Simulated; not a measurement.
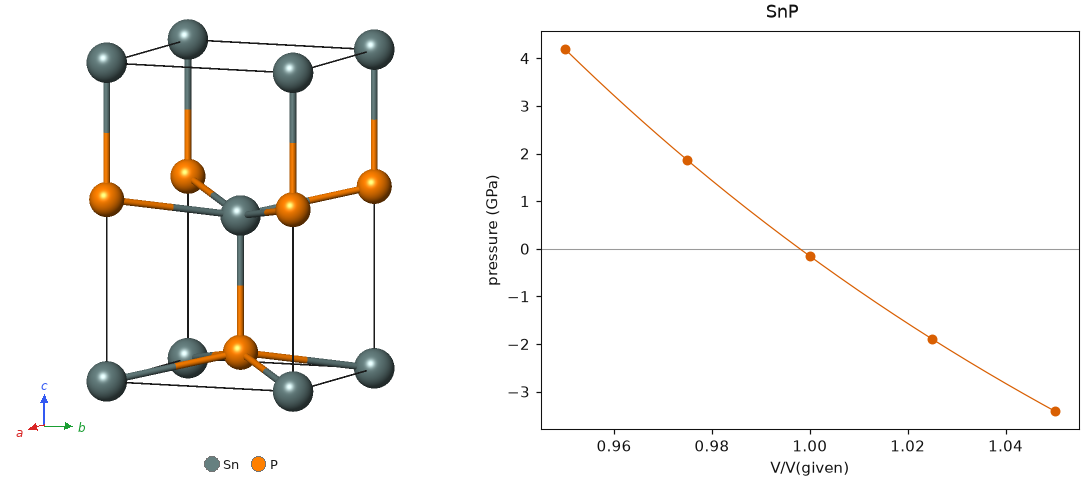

The picture above shows the pressure against V/V(given) for SnP, space group I4mm (No. 107). The conventional cell is drawn beside the plot.

Cell as given: a = 4.073 Å, b = 4.073 Å, c = 4.073 Å, α = 123.73°, β = 123.73°, γ = 83.64°; 2 atoms.

Calculation: periodic Kohn-Sham DFT of a crystal at fixed atoms, scaled to the stated factor times the given cell; pressure positive in compression. Level: r2SCAN.

| setting | value |
| --- | --- |
| method | all-electron LAPW |
| relativity | scalar |
| k mesh | 12×12×12 |
| occupations | Fermi–Dirac |
| smearing width | 0.08 eV |
| basis error target | 0.5 (meV/atom) |
| nucleus | Gaussian |

V(given) is 22.38 Å³/atom.

> Read off the course of the pressure.

It falls from 4.189 GPa at V/V(given) 0.950 to −3.407 GPa at 1.050, and changes sign near 0.998.

> What does the calculation give for the volume at zero pressure from a fit of the pressures?

22.3 Å³/atom.

Caveats: shape and atomic fractions are frozen while scaling, which makes layered, chain and framework solids too stiff.

The computed values:

| V/V(given) | pressure (GPa) |
| --- | --- |
| 0.950 | 4.189 |
| 0.975 | 1.858 |
| 1.000 | −0.155 |
| 1.025 | −1.897 |
| 1.050 | −3.407 |

Run times: 5 timed runs behind this (inputs of 2 atoms) needed 49 to 61 s of wall time each (median 51 s), on one thread (processor not recorded). The program was a development build.
